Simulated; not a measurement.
Cell and atoms:

```
CELL_PARAMETERS angstrom
3.43194 0.00000 0.00000
0.00000 5.72502 0.00000
0.00000 0.00000 13.09337
ATOMIC_POSITIONS crystal
Mo 0.00000 0.33507 0.25000
Mo 0.00000 0.66493 0.75000
Se 0.00000 0.32925 0.62495
Se 0.00000 0.67075 0.12495
Se 0.00000 0.32925 0.87505
Se 0.00000 0.67075 0.37505
Mo 0.50000 0.83507 0.25000
Mo 0.50000 0.16493 0.75000
Se 0.50000 0.82925 0.62495
Se 0.50000 0.17075 0.12495
Se 0.50000 0.82925 0.87505
Se 0.50000 0.17075 0.37505
```

Question: Work out the structure from the coordinates.

Answer: The material is MoSe2. It belongs to space group Cmcm (No. 63) and has a base-centred orthorhombic lattice. Atoms per cell: 12 (4 Mo, 8 Se). Mo is coordinated by six Se in a trigonal prismatic arrangement at 2.52 to 2.55 Å. Each Se atom is coordinated by three Mo in a trigonal pyramidal arrangement at 2.52 to 2.55 Å. Some metal-metal contacts may not be counted. The contacts within bonding distance build MoSe2 layers parallel to (001).

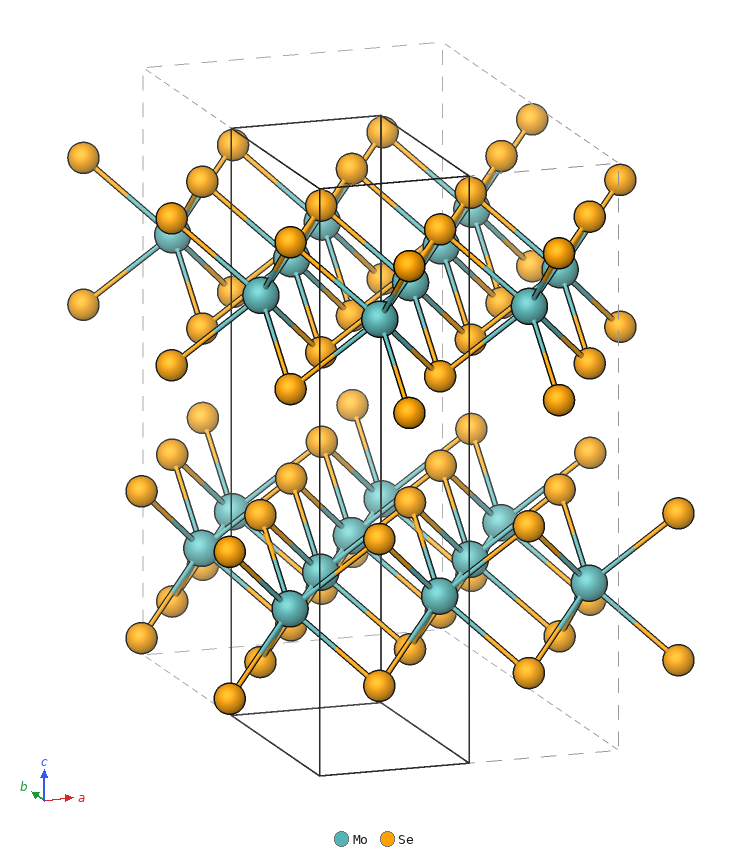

View slightly off an axis, drawn as a ball-and-stick model. Shown are 2×2×1 repeats of the conventional unit cell, one of them outlined in solid lines. Some atoms of the next cells are drawn as well.

The structure comes from a structure based on an entry of the Crystallography Open Database. The cell was then strained or its atoms displaced on purpose. It was run through an electronic-structure code as a DFT input.

Timing: the PBE single point behind this (6 atoms in its input) took 8.9 s on 4 threads of Arm Neoverse V1, with a peak memory of 0.72 GiB. Launch command: `dft run input.yaml --threads 4 --pin off --max-ram 5529MiB --backend cpu --events-out ev --progress --plain --runs-dir out`. The host was shared, so the time is rough. The program was a development build.
